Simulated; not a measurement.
## Geometry relaxation of BaTiO3 (part 1 of 2)

BaTiO3 (5 atoms in the cell), computed with DFT PBE, scalar-relativistic, plane waves, PAW, no spin polarisation.

The structure derives from an entry of the Crystallography Open Database. Figures and captions count atoms from 1; the log counts them from 0 in places.

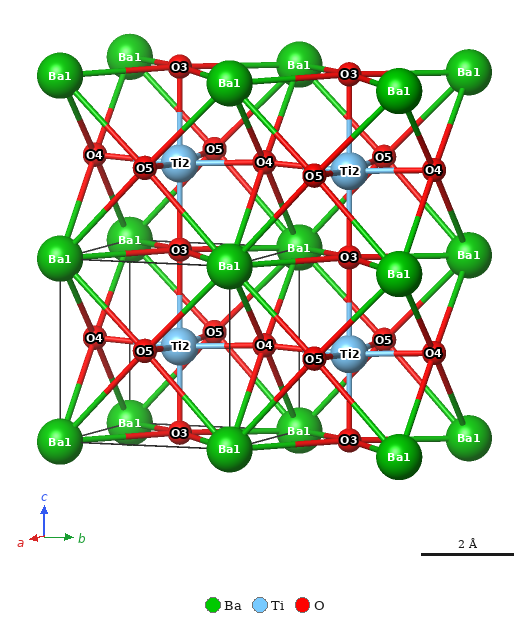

*The structure as given in the input (ball-and-stick view of the cell of the calculation, repeated 1 × 2 × 2, seen slightly off an axis; atoms are numbered from 1 in the order of the input).*

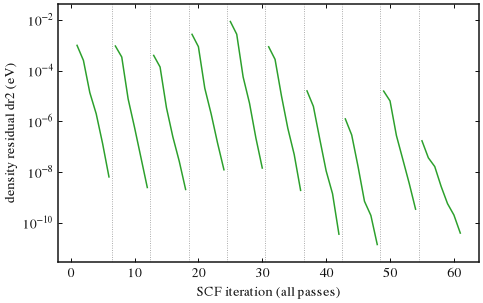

*Convergence of the self-consistent field: density residual dr2 against the SCF iteration. The dotted lines part the SCF passes of the relaxation: geometry steps, rejected trials and re-solves on a re-selected basis.*

The 10 passes take 6 to 7 iterations each, 61 in all.

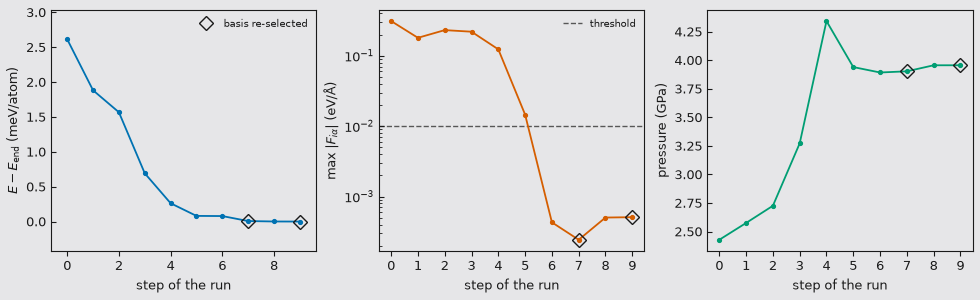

*Progress of the relaxation, step by step (the first geometry is step 0 here and step 1 in the log).*

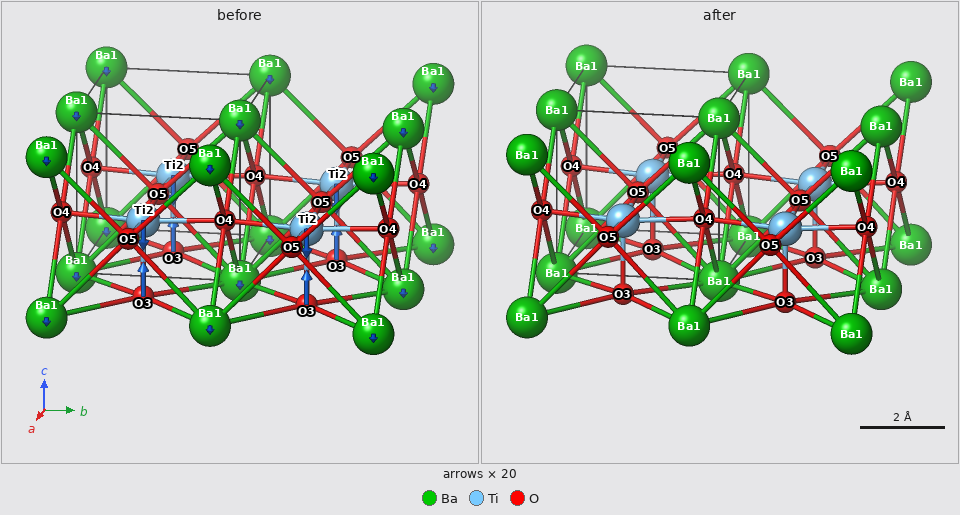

*Before (left) and after (right) the relaxation, at one scale (ball-and-stick view of the cell of the calculation, repeated 2 × 2 × 1, seen slightly off an axis). The blue arrows give the displacements (without the part carried along by the change of the cell), magnified 20 times.*

Over 7 geometry steps the energy falls by 2.6 meV per atom. The largest force component goes from 0.31 to 0.00051 eV/Å. The pressure goes from 2.43 to 3.96 GPa. O3 moves most relative to the cell: 0.044 Å. By element the largest moves are O 0.044 Å, Ti 0.038 Å, Ba 0.012 Å. The drawn cell changes at constant volume: a = b 4.000 → 3.971 Å (−0.7 %), c 4.018 → 4.076 Å (+1.4 %). Among the contacts that change: Ti2–O3 2.126 → 2.238 Å, Ba1–O4 2.884 → 2.906 Å, Ba1–O3 2.829 → 2.811 Å, Ti2–O4 2.003 → 1.991 Å. Among the angles that change: Ti2–O4–Ti2 173.8° → 171.3°, O4–Ti2–O4 173.8° → 171.3°, Ba1–O3–Ba1 176.9° → 174.6°. The space group stays P4mm (No. 99). The energy change given includes the shifts at the re-selections in mid-walk, which come without any move. A last SCF at the same geometry on a re-selected plane-wave basis shifts the energy by next to nothing (0.0 meV per atom). (Atoms are counted from 1 in the order of the input.)

These pictures come from the run below.

**Input file**
```yaml
crystal:
  lattice:
    - [3.9998, 0.0, 0.0]
    - [0.0, 3.9998, 0.0]
    - [0.0, 0.0, 4.018]
  atoms:
    - { symbol: Ba, position: [0.0, 0.0, 0.0] }
    - { symbol: Ti, position: [0.5, 0.5, 0.49] }
    - { symbol: O, position: [0.5, 0.5, 0.019] }
    - { symbol: O, position: [0.5, 0.0, 0.517] }
    - { symbol: O, position: [0.0, 0.5, 0.517] }
basis:
  ecutwfc: 420
  ecutrho_ratio: 4
kpoints:
  mp_grid: { grid: [6, 6, 6] }
hamiltonian:
  xc: pbe
scf:
  occupations: { method: gaussian, width: 0.05 }
output:
  forces: true
  stress: true
  eigenvalues: true
relax:
  f_tol: 0.01
  max_steps: 40
  cell: { stress_tol: 0.1, fix: [volume] }
```

Run as:
```bash
dft run input.yaml --threads 8 --pin off --max-ram 22528MiB --backend cpu --events-out ev --progress --plain --runs-dir out
```

**Output**
```
Engine: dft, x86_64-unknown-linux-gnu
Pseudopotentials: kind: paw
Pseudopotential: Ba, paw, valence charge 10, recommended cutoff 420 eV (normal), Ba.paw
Pseudopotential: Ti, paw, valence charge 12, recommended cutoff 420 eV (normal), Ti.paw
Pseudopotential: O, paw, valence charge 6, recommended cutoff 420 eV (normal), O.paw
Functional definition: PBE
  parameter kappa = 0.804
  parameter beta = 0.06672455060314922
  exchange = pbe_x(kappa = kappa, mu = beta*pi^2/3)
  correlation = pbe_c(beta = beta)
Crystal: 5 atoms, lattice volume = 64.282 Å³
Basis set: ecut = 420 eV, 1237 PW (Γ), exchange–correlation on 54×54×54 points (8 copies of the dense FFT grid, shifted against one another)
Bands: 25, of which v1, the nominal top of the filled ones, is band 20 counted from 1 (19 counted from 0)
Symmetry: 8 space group operations
Space group: P4mm (ITA 99), of the structure as read, at distance tolerance 4.0e-5 Å
k-points: 40 of 216 (time reversal used)
Non-local potential: Ba, projectors of the file, l = 0: 3, l = 1: 2, l = 2: 2, l = 3: 2
Non-local potential: Ti, projectors of the file, l = 0: 3, l = 1: 2, l = 2: 3, l = 3: 1
Non-local potential: O, projectors of the file, l = 0: 2, l = 1: 2, l = 2: 1
PAW form: soft (Blöchl's): semilocal exchange-correlation on the pseudo side does not see the compensation charge
PAW one-centre angular grid: Ba, 194 points (default); XC on 64 Gauss nodes
PAW one-centre angular grid: Ti, 590 points (default); XC on 64 Gauss nodes
PAW one-centre angular grid: O, 110 points (default); XC on 64 Gauss nodes
Initial density: superposition of atomic densities (neutral atoms: chi_scale 0, normalization atom), corrected by the library's trained network
Initial wavefunctions: pseudopotential atomic-orbital guess
Functional: x = pbe(κ = 0.804, μ = 0.2195149727645171), c = pbe(β = 0.06672455060314922)
SCF iter   1: F=—  HF=-10159.577856 eV  |F-HF|=—  |Δ(HF+E_count)|=         —  Δρ=1.59e-3  dr2=9.92e-4  ethr=1.77e-3  ⟨swp⟩=6.1  Hψ=4984  notcnv=0
preconditioner: auto → Resta (q_TF=auto, 2.521 Å⁻¹)  ε∞=5.9  [insulator: Δε(μ)=1.818 eV  Ē_g=11.890 eV  σ=0.050 eV  W_gap=1.00  n_scr=18 (ndim 8)  ℏωp=26.2 eV  f_vac=0.000  D(μ)=0.00/eV (n_scr^D=0)  ε∞_Penn≈5.9]
SCF iter   2: F=—  HF=-10159.578153 eV  |F-HF|=—  |Δ(HF+E_count)|=   2.97e-4  Δρ=7.78e-4  dr2=2.53e-4  ethr=2.48e-6  ⟨swp⟩=2.1  Hψ=1994  notcnv=0  defer=1
SCF iter   3: F=—  HF=-10159.578293 eV  |F-HF|=—  |Δ(HF+E_count)|=   1.39e-4  Δρ=1.09e-4  dr2=1.36e-5  ethr=6.33e-7  ⟨swp⟩=2.8  Hψ=1493  notcnv=0  defer=1
SCF iter   4: F=—  HF=-10159.577571 eV  |F-HF|=—  |Δ(HF+E_count)|=   7.21e-4  Δρ=5.31e-5  dr2=1.99e-6  ethr=3.40e-8  ⟨swp⟩=2.0  Hψ=1720  notcnv=0  defer=1
SCF iter   5: F=—  HF=-10159.577571 eV  |F-HF|=—  |Δ(HF+E_count)|=   4.61e-8  Δρ=1.78e-5  dr2=1.34e-7  ethr=4.97e-9  ⟨swp⟩=2.4  Hψ=1716  notcnv=0  defer=1
SCF iter   6: F=-10159.577571 eV  HF=-10159.577571 eV  |F-HF|=1.28e-9  |Δ(HF+E_count)|=   1.99e-9  Δρ=4.05e-6  dr2=6.44e-9  ethr=2.50e-10  ⟨swp⟩=8.6  Hψ=4662  notcnv=0
SCF 1 converged in 6 iterations: F = -10159.577571 eV  dr2 = 6.44e-9
  greatest PAW one-centre occupation: 0.999 electrons in one spin orbital (limit 2), on the Ti atom at site 1 (counted from 0), in its partial waves of l = 0
relax step   1: F+E_penalty+E_count = -10159.57757110 eV  Δ(F+E_penalty+E_count) = +0.000e0 eV  max|allowed force component| = 3.115e-1 eV/Å  Δτ_max = 0.0000 Å  P = +2.428 GPa  Ω = 64.282 Å³  fix = [volume]  reactions: volume +2.428 GPa  (6 SCF iters, dr2 threshold 1.00e-7 eV, accepted)
Basis set: ecut = 420 eV, 1245 PW (Γ), exchange–correlation on 54×54×54 points (8 copies of the dense FFT grid, shifted against one another)
Initial density: handed on by an earlier stage of this run
Initial wavefunctions: those handed on with the density
iter 1 solved again at ethr=2.19e-6 eV; its pass at ethr=3.10e-3 eV (dr2=8.76e-4 eV) is discarded
SCF iter   1: F=—  HF=-10159.582199 eV  |F-HF|=—  |Δ(HF+E_count)|=         —  Δρ=1.10e-3  dr2=9.34e-4  ethr=2.19e-6  ⟨swp⟩=2.0  Hψ=5092  notcnv=0
preconditioner: auto → Resta (q_TF=auto, 2.521 Å⁻¹)  ε∞=5.8  [insulator: Δε(μ)=1.827 eV  Ē_g=11.920 eV  σ=0.050 eV  W_gap=1.00  n_scr=18 (ndim 8)  ℏωp=26.2 eV  f_vac=0.000  D(μ)=0.00/eV (n_scr^D=0)  ε∞_Penn≈5.8]
SCF iter   2: F=—  HF=-10159.582042 eV  |F-HF|=—  |Δ(HF+E_count)|=   1.57e-4  Δρ=6.24e-4  dr2=3.44e-4  ethr=2.19e-6  ⟨swp⟩=1.0  Hψ=1000  notcnv=0
SCF iter   3: F=—  HF=-10159.581227 eV  |F-HF|=—  |Δ(HF+E_count)|=   8.14e-4  Δρ=1.01e-4  dr2=7.64e-6  ethr=8.61e-7  ⟨swp⟩=2.0  Hψ=1443  notcnv=0
SCF iter   4: F=—  HF=-10159.581227 eV  |F-HF|=—  |Δ(HF+E_count)|=   3.55e-7  Δρ=3.85e-5  dr2=5.80e-7  ethr=1.91e-8  ⟨swp⟩=2.0  Hψ=1791  notcnv=0
iter 5 did not close the SCF: its close was put off for the readings that it lacked (scf_convergence_deferred on its scf_iter line)
SCF iter   5: F=-10159.581228 eV  HF=-10159.581228 eV  |F-HF|=5.46e-9  |Δ(HF+E_count)|=   5.80e-7  Δρ=9.65e-6  dr2=3.78e-8  ethr=1.45e-9  ⟨swp⟩=2.1  Hψ=1563  notcnv=0
SCF iter   6: F=-10159.581228 eV  HF=-10159.581228 eV  |F-HF|=1.23e-9  |Δ(HF+E_count)|=   1.10e-8  Δρ=2.42e-6  dr2=2.46e-9  ethr=9.45e-11  ⟨swp⟩=2.6  Hψ=3470  notcnv=0
SCF 2 converged in 6 iterations: F = -10159.581228 eV  dr2 = 2.46e-9
relax step   2: F+E_penalty+E_count = -10159.58122760 eV  Δ(F+E_penalty+E_count) = -3.656e-3 eV  max|allowed force component| = 1.801e-1 eV/Å  Δτ_max = 0.0125 Å  P = +2.575 GPa  Ω = 64.282 Å³  energy of the carried Pulay correction = -3.637e-17 eV  fix = [volume]  reactions: volume +2.575 GPa  (6 SCF iters, dr2 threshold 5.00e-7 eV, accepted)
Basis set: ecut = 420 eV, 1261 PW (Γ), exchange–correlation on 54×54×54 points (8 copies of the dense FFT grid, shifted against one another)
iter 1 solved again at ethr=9.46e-7 eV; its pass at ethr=3.10e-3 eV (dr2=3.78e-4 eV) is discarded
SCF iter   1: F=—  HF=-10159.583593 eV  |F-HF|=—  |Δ(HF+E_count)|=         —  Δρ=7.62e-4  dr2=3.98e-4  ethr=9.46e-7  ⟨swp⟩=2.0  Hψ=5118  notcnv=0
preconditioner: auto → Resta (q_TF=auto, 2.521 Å⁻¹)  ε∞=5.8  [insulator: Δε(μ)=1.835 eV  Ē_g=11.935 eV  σ=0.050 eV  W_gap=1.00  n_scr=18 (ndim 8)  ℏωp=26.2 eV  f_vac=0.000  D(μ)=0.00/eV (n_scr^D=0)  ε∞_Penn≈5.8]
SCF iter   2: F=—  HF=-10159.582834 eV  |F-HF|=—  |Δ(HF+E_count)|=   7.59e-4  Δρ=4.30e-4  dr2=1.39e-4  ethr=9.46e-7  ⟨swp⟩=2.0  Hψ=1580  notcnv=0
SCF iter   3: F=—  HF=-10159.582802 eV  |F-HF|=—  |Δ(HF+E_count)|=   3.17e-5  Δρ=7.34e-5  dr2=3.44e-6  ethr=3.48e-7  ⟨swp⟩=2.1  Hψ=1449  notcnv=0
iter 4 did not close the SCF: its close was put off for the readings that it lacked (scf_convergence_deferred on its scf_iter line)
SCF iter   4: F=-10159.582803 eV  HF=-10159.582802 eV  |F-HF|=1.66e-7  |Δ(HF+E_count)|=   4.62e-8  Δρ=2.40e-5  dr2=2.44e-7  ethr=8.60e-9  ⟨swp⟩=2.0  Hψ=1674  notcnv=0
iter 5 did not close the SCF: its close was put off for the readings that it lacked (scf_convergence_deferred on its scf_iter line)
SCF iter   5: F=-10159.582803 eV  HF=-10159.582803 eV  |F-HF|=3.36e-9  |Δ(HF+E_count)|=   1.97e-7  Δρ=7.15e-6  dr2=2.68e-8  ethr=6.10e-10  ⟨swp⟩=2.3  Hψ=1696  notcnv=0
SCF iter   6: F=-10159.582803 eV  HF=-10159.582803 eV  |F-HF|=4.98e-10  |Δ(HF+E_count)|=   7.02e-9  Δρ=1.80e-6  dr2=2.06e-9  ethr=6.69e-11  ⟨swp⟩=2.5  Hψ=3167  notcnv=0
SCF 3 converged in 6 iterations: F = -10159.582803 eV  dr2 = 2.06e-9
relax step   3: F+E_penalty+E_count = -10159.58280267 eV  Δ(F+E_penalty+E_count) = -1.575e-3 eV  max|allowed force component| = 2.316e-1 eV/Å  Δτ_max = 0.0086 Å  P = +2.726 GPa  Ω = 64.282 Å³  energy of the carried Pulay correction = -1.091e-16 eV  fix = [volume]  reactions: volume +2.726 GPa  (6 SCF iters, dr2 threshold 5.00e-7 eV, accepted)
iter 1 solved again at ethr=6.75e-6 eV; its pass at ethr=3.10e-3 eV (dr2=2.70e-3 eV) is discarded
SCF iter   1: F=—  HF=-10159.588384 eV  |F-HF|=—  |Δ(HF+E_count)|=         —  Δρ=2.19e-3  dr2=2.70e-3  ethr=6.75e-6  ⟨swp⟩=1.1  Hψ=5152  notcnv=0
preconditioner: auto → Resta (q_TF=auto, 2.521 Å⁻¹)  ε∞=5.8  [insulator: Δε(μ)=1.832 eV  Ē_g=11.968 eV  σ=0.050 eV  W_gap=1.00  n_scr=18 (ndim 8)  ℏωp=26.2 eV  f_vac=0.000  D(μ)=0.00/eV (n_scr^D=0)  ε∞_Penn≈5.8]
SCF iter   2: F=—  HF=-10159.587988 eV  |F-HF|=—  |Δ(HF+E_count)|=   3.96e-4  Δρ=1.21e-3  dr2=8.80e-4  ethr=6.74e-6  ⟨swp⟩=1.0  Hψ=1000  notcnv=0
SCF iter   3: F=—  HF=-10159.587825 eV  |F-HF|=—  |Δ(HF+E_count)|=   1.64e-4  Δρ=1.79e-4  dr2=2.02e-5  ethr=2.20e-6  ⟨swp⟩=2.2  Hψ=1570  notcnv=0
SCF iter   4: F=—  HF=-10159.587179 eV  |F-HF|=—  |Δ(HF+E_count)|=   6.46e-4  Δρ=6.41e-5  dr2=1.95e-6  ethr=5.04e-8  ⟨swp⟩=2.0  Hψ=1800  notcnv=0
iter 5 did not close the SCF: its close was put off for the readings that it lacked (scf_convergence_deferred on its scf_iter line)
SCF iter   5: F=-10159.587180 eV  HF=-10159.587180 eV  |F-HF|=1.91e-9  |Δ(HF+E_count)|=   7.00e-7  Δρ=1.59e-5  dr2=1.39e-7  ethr=4.88e-9  ⟨swp⟩=2.4  Hψ=1773  notcnv=0
SCF iter   6: F=-10159.587180 eV  HF=-10159.587180 eV  |F-HF|=4.85e-9  |Δ(HF+E_count)|=   4.63e-8  Δρ=4.57e-6  dr2=1.23e-8  ethr=3.48e-10  ⟨swp⟩=3.9  Hψ=3813  notcnv=0
SCF 4 converged in 6 iterations: F = -10159.587180 eV  dr2 = 1.23e-8
relax step   4: F+E_penalty+E_count = -10159.58717997 eV  Δ(F+E_penalty+E_count) = -4.377e-3 eV  max|allowed force component| = 2.199e-1 eV/Å  Δτ_max = 0.0153 Å  P = +3.272 GPa  Ω = 64.282 Å³  energy of the carried Pulay correction = -1.091e-16 eV  fix = [volume]  reactions: volume +3.272 GPa  (6 SCF iters, dr2 threshold 5.00e-7 eV, accepted)
iter 1 solved again at ethr=2.18e-5 eV; its pass at ethr=3.10e-3 eV (dr2=8.71e-3 eV) is discarded
SCF iter   1: F=—  HF=-10159.591748 eV  |F-HF|=—  |Δ(HF+E_count)|=         —  Δρ=3.90e-3  dr2=8.65e-3  ethr=2.18e-5  ⟨swp⟩=1.1  Hψ=5231  notcnv=0
preconditioner: auto → Resta (q_TF=auto, 2.521 Å⁻¹)  ε∞=5.7  [insulator: Δε(μ)=1.843 eV  Ē_g=12.044 eV  σ=0.050 eV  W_gap=1.00  n_scr=18 (ndim 8)  ℏωp=26.2 eV  f_vac=0.000  D(μ)=0.00/eV (n_scr^D=0)  ε∞_Penn≈5.7]
SCF iter   2: F=—  HF=-10159.590412 eV  |F-HF|=—  |Δ(HF+E_count)|=   1.34e-3  Δρ=2.10e-3  dr2=2.72e-3  ethr=2.16e-5  ⟨swp⟩=2.0  Hψ=1181  notcnv=0
SCF iter   3: F=—  HF=-10159.589905 eV  |F-HF|=—  |Δ(HF+E_count)|=   5.07e-4  Δρ=2.85e-4  dr2=5.66e-5  ethr=6.80e-6  ⟨swp⟩=2.2  Hψ=1494  notcnv=0
SCF iter   4: F=—  HF=-10159.589324 eV  |F-HF|=—  |Δ(HF+E_count)|=   5.80e-4  Δρ=1.02e-4  dr2=5.20e-6  ethr=1.41e-7  ⟨swp⟩=2.0  Hψ=1778  notcnv=0
iter 5 did not close the SCF: its close was put off for the readings that it lacked (scf_convergence_deferred on its scf_iter line)
SCF iter   5: F=-10159.589325 eV  HF=-10159.589325 eV  |F-HF|=1.22e-9  |Δ(HF+E_count)|=   1.11e-6  Δρ=2.20e-5  dr2=2.21e-7  ethr=1.30e-8  ⟨swp⟩=2.4  Hψ=1714  notcnv=0
SCF iter   6: F=-10159.589326 eV  HF=-10159.589326 eV  |F-HF|=3.49e-9  |Δ(HF+E_count)|=   6.12e-8  Δρ=5.42e-6  dr2=1.44e-8  ethr=5.52e-10  ⟨swp⟩=4.2  Hψ=4009  notcnv=0
the search or the solves at the SCF's close seem to have found levels that the self-consistency loop had missed (the run counts 1). By its estimate they hold under 1e-12 electrons; where the run keeps them, the occupations were computed again with them
SCF 5 converged in 6 iterations: F = -10159.589326 eV  dr2 = 1.44e-8
relax step   5: F+E_penalty+E_count = -10159.58932553 eV  Δ(F+E_penalty+E_count) = -2.146e-3 eV  max|allowed force component| = 1.235e-1 eV/Å  Δτ_max = 0.0285 Å  P = +4.343 GPa  Ω = 64.282 Å³  energy of the carried Pulay correction = -3.637e-17 eV  fix = [volume]  reactions: volume +4.343 GPa  (6 SCF iters, dr2 threshold 5.00e-7 eV, accepted)
iter 1 solved again at ethr=2.19e-6 eV; its pass at ethr=3.10e-3 eV (dr2=8.75e-4 eV) is discarded
SCF iter   1: F=—  HF=-10159.591016 eV  |F-HF|=—  |Δ(HF+E_count)|=         —  Δρ=1.18e-3  dr2=8.72e-4  ethr=2.19e-6  ⟨swp⟩=2.0  Hψ=5141  notcnv=0
preconditioner: auto → Resta (q_TF=auto, 2.521 Å⁻¹)  ε∞=5.7  [insulator: Δε(μ)=1.884 eV  Ē_g=12.074 eV  σ=0.050 eV  W_gap=1.00  n_scr=18 (ndim 8)  ℏωp=26.2 eV  f_vac=0.000  D(μ)=0.00/eV (n_scr^D=0)  ε∞_Penn≈5.7]
SCF iter   2: F=—  HF=-10159.590894 eV  |F-HF|=—  |Δ(HF+E_count)|=   1.22e-4  Δρ=6.40e-4  dr2=2.78e-4  ethr=2.18e-6  ⟨swp⟩=1.0  Hψ=1001  notcnv=0
SCF iter   3: F=—  HF=-10159.590235 eV  |F-HF|=—  |Δ(HF+E_count)|=   6.59e-4  Δρ=1.21e-4  dr2=1.02e-5  ethr=6.95e-7  ⟨swp⟩=2.5  Hψ=1644  notcnv=0
SCF iter   4: F=—  HF=-10159.590233 eV  |F-HF|=—  |Δ(HF+E_count)|=   1.66e-6  Δρ=3.24e-5  dr2=5.31e-7  ethr=2.55e-8  ⟨swp⟩=2.2  Hψ=1583  notcnv=0
iter 5 did not close the SCF: its close was put off for the readings that it lacked (scf_convergence_deferred on its scf_iter line)
SCF iter   5: F=-10159.590234 eV  HF=-10159.590234 eV  |F-HF|=9.75e-10  |Δ(HF+E_count)|=   2.52e-7  Δρ=9.70e-6  dr2=4.91e-8  ethr=1.33e-9  ⟨swp⟩=2.2  Hψ=1736  notcnv=0
SCF iter   6: F=-10159.590234 eV  HF=-10159.590234 eV  |F-HF|=1.32e-9  |Δ(HF+E_count)|=   1.59e-8  Δρ=2.01e-6  dr2=1.90e-9  ethr=1.23e-10  ⟨swp⟩=3.0  Hψ=3417  notcnv=0
the search or the solves at the SCF's close seem to have found levels that the self-consistency loop had missed (the run counts 1). By its estimate they hold under 1e-12 electrons; where the run keeps them, the occupations were computed again with them
SCF 6 converged in 6 iterations: F = -10159.590234 eV  dr2 = 1.90e-9
relax step   6: F+E_penalty+E_count = -10159.59023357 eV  Δ(F+E_penalty+E_count) = -9.080e-4 eV  max|allowed force component| = 1.461e-2 eV/Å  Δτ_max = 0.0100 Å  P = +3.940 GPa  Ω = 64.282 Å³  energy of the carried Pulay correction = -3.637e-17 eV  fix = [volume]  reactions: volume +3.940 GPa  (6 SCF iters, dr2 threshold 5.00e-7 eV, accepted)
iter 1 solved again at ethr=4.00e-8 eV; its pass at ethr=3.10e-3 eV (dr2=1.60e-5 eV) is discarded
```

Time and hardware: the PBE fixed-volume relaxation behind this (5 atoms in its input) took 7.7 s of wall time on 8 threads of Intel Xeon 6975P-C (Granite Rapids), with a peak memory of 0.61 GiB. The host was shared, so the time is rough. The program was a development build.
